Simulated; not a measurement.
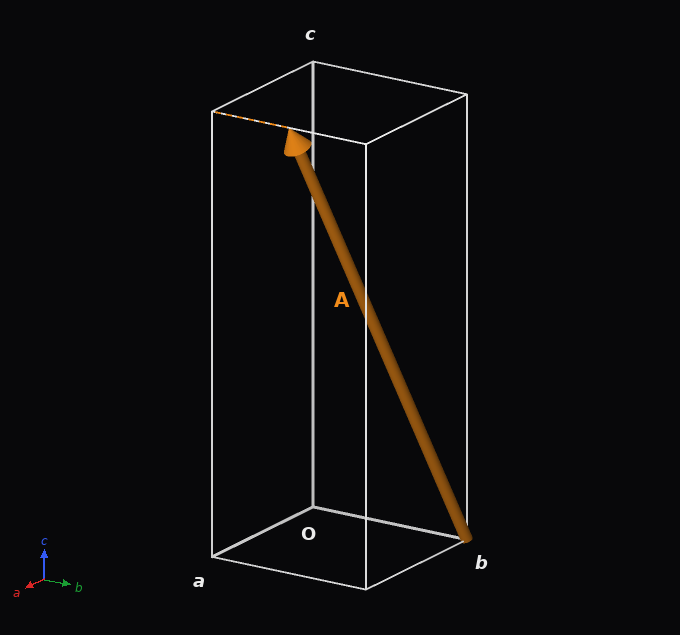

For SnO2, the geometry relaxed with DFT PBE, scalar-relativistic, plane waves, PAW: the arrow starts at a corner of the unit cell and ends on its surface; where a tip isn't a corner, dashed lines run from it parallel to the axes. Symmetry computed with spglib at a tolerance of 0.002 Å; standard conventional cell.

a = 4.052 Å, b = 4.052 Å, c = 10.363 Å, α = 90.00°, β = 90.00°, γ = 90.00°.

**Index the direction.**

Arrow A runs from (0, 1, 0) to (1, 1/2, 1), so [2 −1 2].

**How long is the vector ua + vb + wc?**

22.620 Å.

Run time: a run of the PBE cell relaxation behind this (6 atoms in its input) needed 2.7 min of wall time on one thread of Arm Neoverse V1. The host was shared, and the program was a development build.
